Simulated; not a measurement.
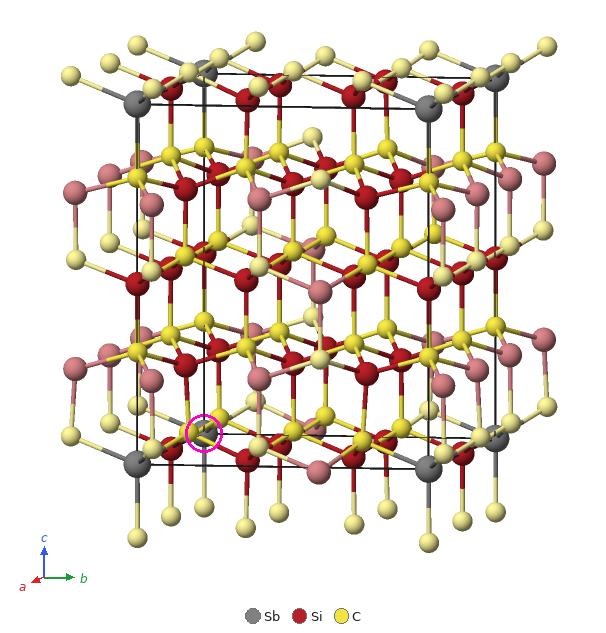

A ball-and-stick rendering, viewed slightly off an axis. The cell (the run's own, in a reduced setting) is drawn as a box. The bonded neighbours beyond the faces are included, in fainter colours.

The cell is given by a = 6.152 Å, b = 8.138 Å, c = 10.096 Å, α = 90.00°, β = 90.00°, γ = 100.89°.

The composition is Si₂₃SbC₂₄.

Q: To which atoms is each Si bonded?

A: Each Si has four C in a distorted tetrahedral arrangement at about 1.8 to 1.9 Å.

Q: What is the topology of the bonding, in broad terms?

A: The bonds build a three-dimensional framework.

It goes back to a structure as deposited in the Crystallography Open Database, repeated into a supercell with a point defect put in. The atoms were relaxed in a fixed cell with DFT, PBE, plane-wave PAW, scalar-relativistic.

At this level of theory the cell isn't at rest (compressed, at 9 GPa), so its distances can differ from those at equilibrium, the more so the softer the solid.

Time and hardware: the run behind this (48 atoms in its input) needed 13 min (wall time) on one thread of Arm Neoverse V1, with a peak memory of 1.4 GiB. The host was shared with other jobs. The program was a development build.
